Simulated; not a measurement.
System: KCl, space group Fm-3m (No. 225).

Starting cell:
```
CELL_PARAMETERS angstrom
0.00000 3.14647 3.14647
3.14647 0.00000 3.14647
3.14647 3.14647 0.00000
ATOMIC_POSITIONS crystal
K 0.00000 0.00000 0.00000
Cl 0.50000 0.50000 0.50000
```

Computed with an electronic-structure code: plane-wave DFT, no spin polarisation; elastic constants in Voigt order on the axes of the given cell. Level: PBE.

k mesh 5×5×5; occupations fixed; potentials built-in PAW; wave cutoff 420 eV; density cutoff 1680 eV; program settings xc grid level 2, xc grid task forces.

Describe the result: the stiffness matrix in Voigt order.

All six eigenvalues of the matrix are positive (the least is 6.4 GPa), so the crystal is mechanically stable. Over all directions E runs from 17.3 to 42.9 GPa, a ratio of 2.5. E is 42.9 GPa along x, y and z alike, and 17.3 GPa along the body diagonal x + y + z. The Hill averages are K = 19.8 GPa and G = 10.0 GPa; K/G = 1.98.

Stiffness matrix C (GPa), Voigt order:
|  | xx | yy | zz | yz | xz | xy |
| --- | --- | --- | --- | --- | --- | --- |
| xx | 44.9 | 7.3 | 7.3 | 0.0 | 0.0 | 0.0 |
| yy | 7.3 | 44.9 | 7.3 | 0.0 | 0.0 | 0.0 |
| zz | 7.3 | 7.3 | 44.9 | 0.0 | 0.0 | 0.0 |
| yz | 0.0 | 0.0 | 0.0 | 6.4 | 0.0 | 0.0 |
| xz | 0.0 | 0.0 | 0.0 | 0.0 | 6.4 | 0.0 |
| xy | 0.0 | 0.0 | 0.0 | 0.0 | 0.0 | 6.4 |

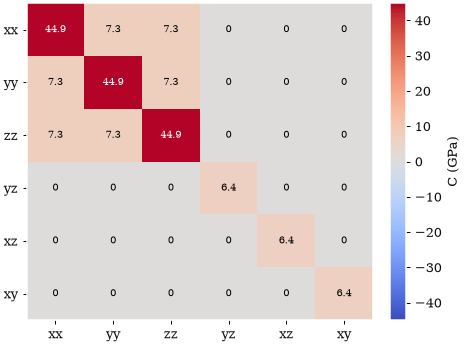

Cost: the PBE elastic-constant run behind this (2 atoms in its input) took 4 s of wall time on one thread of Arm Neoverse V2, with a peak memory of 0.29 GiB. The command was `dft run input.yaml --threads 1 --pin off --max-ram 2560MiB --backend cpu --events-out ev --progress --plain --runs-dir out`. The host was shared, so the time is rough. The program was a development build.
